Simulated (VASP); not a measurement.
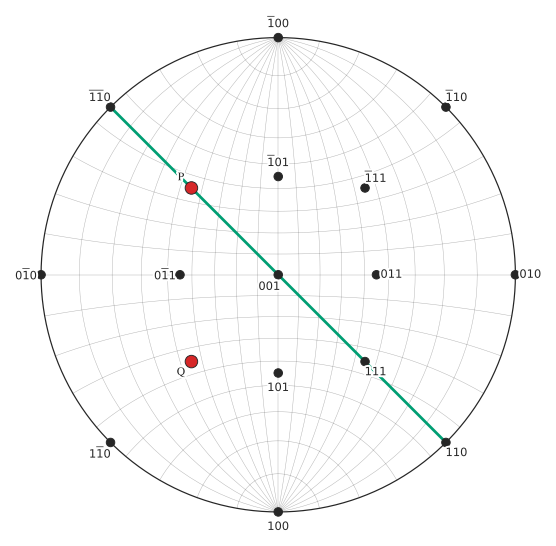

For InAs, a cell listed in the Materials Project, as set up for an electronic-structure calculation: stereographic projection of plane normals (upper hemisphere) centred on (0 0 1). The drawing is computed from the coordinates (standard cell, symmetry found to 0.002 Å).

a = 5.755 Å, b = 5.755 Å, c = 5.755 Å, α = 90.00°, β = 90.00°, γ = 90.00°.

Q: Index the poles marked P, Q.

A: P is (−1 −1 1), 54.7° from the centre; Q is (1 −1 1), 54.7° from the centre.

Q: Which zone does the coloured great circle trace?

A: The zone [1 −1 0]: its poles satisfy h − k = 0.

Q: What is the angle between the normals of (1 1 1) and (−1 0 0), and what are their d_hkl = 1/|g|?

A: 125.3°; d = 3.322 Å and 5.755 Å.

The PBE single point behind this (2 atoms in its input) took 35 s on one MPI rank of Intel Xeon Platinum 8175M (Skylake/Cascade Lake). Command: `mpirun -np 1 vasp_std > vasp.out`. The host was shared with other jobs, which can slow a run.
